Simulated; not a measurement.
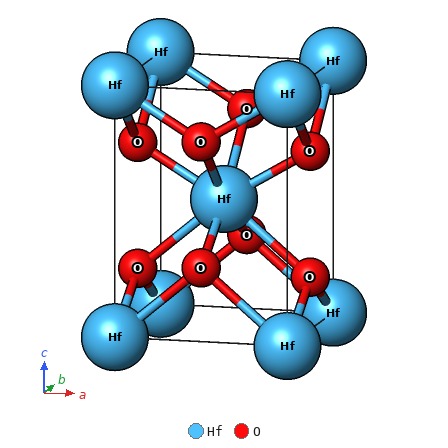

System: HfO₂, space group P4_2/nmc (No. 137). The picture shows the conventional cell.

The given structure:
```
CELL_PARAMETERS angstrom
3.53671 0.00000 0.00000
0.00000 3.53671 0.00000
0.00000 0.00000 5.08640
ATOMIC_POSITIONS crystal
Hf 0.50000 0.50000 0.50000
Hf 0.00000 0.00000 0.00000
O 0.00000 0.50000 0.70725
O 0.50000 0.00000 0.79275
O 0.50000 0.00000 0.29275
O 0.00000 0.50000 0.20725
```

Computed with an electronic-structure code: infrared-active and silent optical phonons at the zone centre of an insulator with atoms at rest in the given cell, intensity summed over the level, zero macroscopic field, imaginary frequencies are negative; PAW. Level: PBEsol, no spin polarisation.

```tsv
setting	value
wave cutoff	420 eV
k mesh	6×6×6
occupations	fixed
pressure	7 GPa
```

What does the calculation give for the infrared spectrum of the zone-centre phonons?

The strongest infrared line is at 464.3 cm⁻¹, followed by 126.2 (64 % of it) and 325.6 (64 % of it).

```json
{"frequency (cm⁻¹)": "107.9", "degeneracy": "2", "infrared ((D/Å)²/amu)": "0"}
{"frequency (cm⁻¹)": "126.2", "degeneracy": "2", "infrared ((D/Å)²/amu)": "42.5"}
{"frequency (cm⁻¹)": "239.1", "degeneracy": "1", "infrared ((D/Å)²/amu)": "0"}
{"frequency (cm⁻¹)": "279.8", "degeneracy": "1", "infrared ((D/Å)²/amu)": "0"}
{"frequency (cm⁻¹)": "325.6", "degeneracy": "1", "infrared ((D/Å)²/amu)": "42.3"}
{"frequency (cm⁻¹)": "464.3", "degeneracy": "2", "infrared ((D/Å)²/amu)": "66.3"}
{"frequency (cm⁻¹)": "474.1", "degeneracy": "2", "infrared ((D/Å)²/amu)": "0"}
{"frequency (cm⁻¹)": "611.8", "degeneracy": "1", "infrared ((D/Å)²/amu)": "0"}
{"frequency (cm⁻¹)": "680.4", "degeneracy": "2", "infrared ((D/Å)²/amu)": "0"}
{"frequency (cm⁻¹)": "681.0", "degeneracy": "1", "infrared ((D/Å)²/amu)": "0"}
```

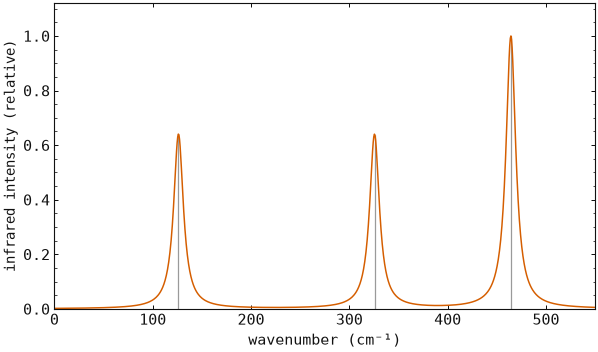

Lines are broadened by Lorentzians of 12 cm⁻¹ full width; the spectrum is scaled to its strongest line. These are zero-field (TO) frequencies; inactive modes don't show.

Cost: the PBEsol phonon run behind this took 3.2 min of wall time on one thread of Intel Xeon 6975P-C (Granite Rapids), with a peak memory of 1.5 GiB. Command: `dft run input.yaml --threads 1 --pin off --max-ram 3072MiB --backend cpu --events-out ev --progress --plain --runs-dir out`. The host was shared, and the program was a development build.
